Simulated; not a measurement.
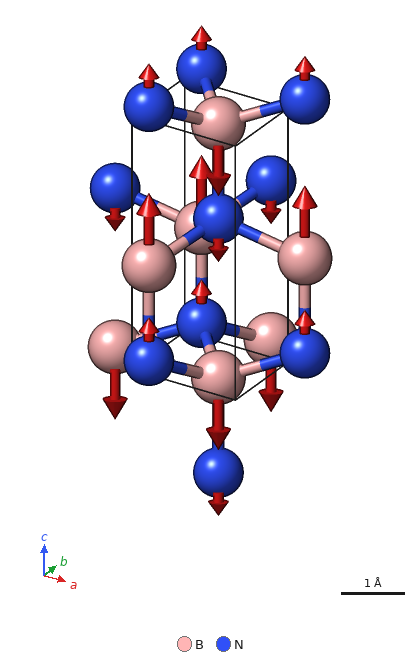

One vibrational mode of a crystal of BN relaxed at 11 GPa at the zone centre. Displacements are drawn as red arrows; their common scale and sign are arbitrary. The picture is a ball-and-stick view of the cell of the calculation, seen slightly off an axis.

Theory: DFT PBE, scalar-relativistic, plane waves, PAW.

Input
```yaml
crystal:
  lattice:
    - [2.5305476497, 0.0, 0.0]
    - [-1.2652738249, 2.1915185502, 0.0]
    - [0.0, 0.0, 4.1856537494]
  atoms:
    - { symbol: B, position: [0.6666666667, 0.3333333333, 0.9997017212] }
    - { symbol: B, position: [0.3333333333, 0.6666666667, 0.4997017212] }
    - { symbol: "N", position: [0.6666666667, 0.3333333333, 0.6252982788] }
    - { symbol: "N", position: [0.3333333333, 0.6666666667, 0.1252982788] }
basis:
  ecutwfc: 420
kpoints:
  mp_grid: { grid: [12, 12, 6] }
hamiltonian:
  xc: pbe
scf:
  occupations: { method: fixed }
output:
  eigenvalues: true
phonons:
  method: dfpt
  dielectric: true
  rigid_motions: translations
  eigenvectors: true
```

Run as
```bash
dft run input.yaml --threads 1 --pin off --max-ram 3072MiB --backend cpu --events-out ev --progress --plain --runs-dir out
```

Frequencies are those without the non-analytic (LO–TO) term.

Q: Give the symmetry, activity and frequency of this mode.

A: This is the B₁ mode at 1130 cm⁻¹, the highest optical level, silent by symmetry (neither infrared- nor Raman-active). All motion is along c; atoms of one kind move against one another, with no net shift of any sublattice; the kinetic energy is shared as B 78 %, N 22 %.

Timing: the PBE phonon run behind this took 59 s of wall time on one thread of AMD EPYC 7R43 (Zen 3), with a peak memory of 0.67 GiB. The host was shared with other jobs. The program was a development build.
